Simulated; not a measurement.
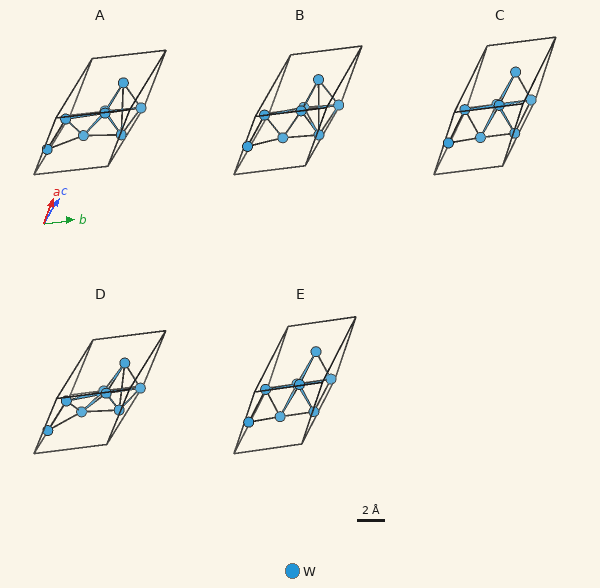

5 geometries from one relaxation of a crystal of W (set up in P1), in shuffled order. A ball-and-stick model of the cell of the calculation, reduced to other axes, seen from a free direction. Lengths and directions refer to the drawn axes.

Case: all atoms moved at random, sigma 0.4 Å for each component; relaxed back.

Level of theory: DFT PBE, scalar-relativistic, plane waves, PAW. Set-up: plane-wave cutoff 420 eV; k-point mesh 8 × 8 × 8; occupations gaussian; smearing width 0.15 eV; no spin polarisation; cell and atoms relaxed; force threshold 0.01 eV/Å; at most 80 steps.

Question: Put them in the order of the run, from the start to the converged end.

Answer: D, A, B, E, C. They are steps 0, 2, 4, 6, 13, at +4252 meV per atom, +759 meV per atom, +211 meV per atom, +20.4 meV per atom relative to the last. The largest moves relative to the cell, 0.82 Å, are those of W atoms. The volume changes by +0.2 %, with a 5.709 → 5.923 Å (+3.7 %), b 5.709 → 5.390 Å (−5.6 %), c 5.709 → 6.028 Å (+5.6 %), α 60.0° → 63.4°, β 60.0° → 52.4°, γ 60.0° → 62.9°. Some distances before and after: W–W 3.071 → 4.684 Å, W–W 1.815 → 3.014 Å, W–W 3.807 → 2.723 Å, W–W 4.383 → 3.325 Å. Near contacts open: W–W (3.07 → 4.68 Å). The space group (tolerance 0.01 Å) goes from P1 (No. 1) to Fddd (No. 70). After 11 accepted moves (13 points after the start) the energy has fallen by 4252 meV per atom. The largest force component goes from 39 to 0.0012 eV/Å. The pressure goes from 118.07 to 0.01 GPa. The SCF was repeated twice at an unchanged geometry on a basis and grid sized afresh for the cell, which shifted the energy by 1.0 meV per atom at most.

Cost: the PBE cell relaxation behind this (8 atoms in its input) needed 7.5 min on 2 threads of AMD EPYC 9R45 (Zen 5), with a peak memory of 1.8 GiB. Launch command: `dft run input.yaml --threads 2 --pin off --max-ram 5120MiB --backend cpu --events-out ev --progress --plain --runs-dir out`. The host was shared with other jobs. The program was a development build.
